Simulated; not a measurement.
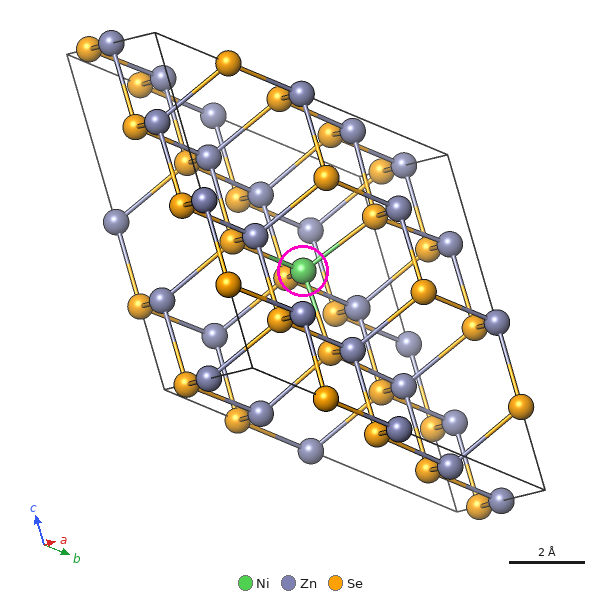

We look at a ball-and-stick model of the crystal from a general direction. The supercell is outlined; an atom on or near a face, edge or corner is repeated at each equivalent position. The host is ZnSe, in a cell of 32 sites, and the cell is neutral. A ring marks the defect's site.

Describe the defect.

Nickel on a zinc site (a substitutional impurity). It is bonded to four Se in a tetrahedral arrangement at about 2.4 Å.

Method used: unnamed code, DFT PBE, scalar-relativistic, plane waves, PAW. It ran with a kinetic-energy cutoff of 420 eV, a 2×2×2 sampling of the Brillouin zone, Gaussian smearing of 0.01 eV, collinear spins.

Does the defect leave unpaired spin?

Yes, a net moment of 2.0 μB per cell in this solution.

The atoms were relaxed in the host's cell with DFT PBE, scalar-relativistic, plane waves, PAW.

The PBE relaxation behind this (32 atoms in its input) took 5.6 min of wall time on 4 threads of AMD EPYC 9R45 (Zen 5), with a peak memory of 4.4 GiB. The machine was shared with other jobs. The program was a development build.
